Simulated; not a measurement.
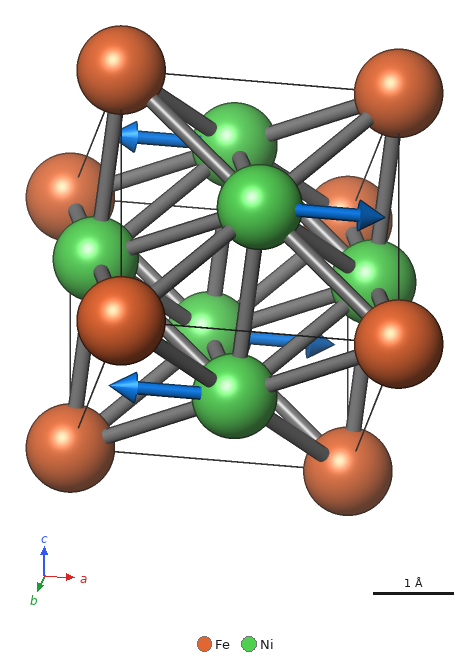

One vibrational mode of a crystal of FeNi₃ at the zone centre. The blue arrows are the displacements of the atoms (eigenvector over the root of the mass), of arbitrary overall length and sign. Style: ball-and-stick. Shown: the cell of the calculation, from a free direction.

These are results of DFT PBE, scalar-relativistic, plane waves, PAW, not measurements.

Input
```yaml
crystal:
  lattice:
    - [3.5446221874, 0.0, 0.0]
    - [0.0, 3.5446221874, 0.0]
    - [0.0, 0.0, 3.5446221874]
  atoms:
    - { symbol: Fe, position: [0.0, 0.0, 0.0], spin: -3.2 }
    - { symbol: Ni, position: [0.0, 0.5, 0.5], spin: -0.76 }
    - { symbol: Ni, position: [0.5, 0.0, 0.5], spin: -0.76 }
    - { symbol: Ni, position: [0.5, 0.5, 0.0], spin: -0.76 }
basis:
  ecutwfc: 420
kpoints:
  mp_grid: { grid: [14, 14, 14] }
hamiltonian:
  xc: pbe
scf:
  occupations: { method: gaussian, width: 0.2 }
output:
  eigenvalues: true
  populations: true
magnetization:
  spin_polarized: true
phonons:
  method: dfpt
  eigenvectors: true
```

Launched with:
```bash
dft run input.yaml --threads 1 --pin off --max-ram 2560MiB --backend cpu --events-out ev --progress --plain --runs-dir out
```

The frequencies depend somewhat on the k-mesh and the smearing.

> What mode is this, and where does it lie in the spectrum?

This is the T₂u mode (triply degenerate; one member of the set is drawn) at 199 cm⁻¹, the lowest optical level, silent by symmetry (neither infrared- nor Raman-active). The Fe atoms stay at rest; atoms of one kind move against one another, with no net shift of their sublattice.

Run time: the PBE phonon run behind this took 24 min of wall time on one thread of Arm Neoverse V2, with a peak memory of 2.4 GiB. The host was shared, so the time is rough. The program was a development build.
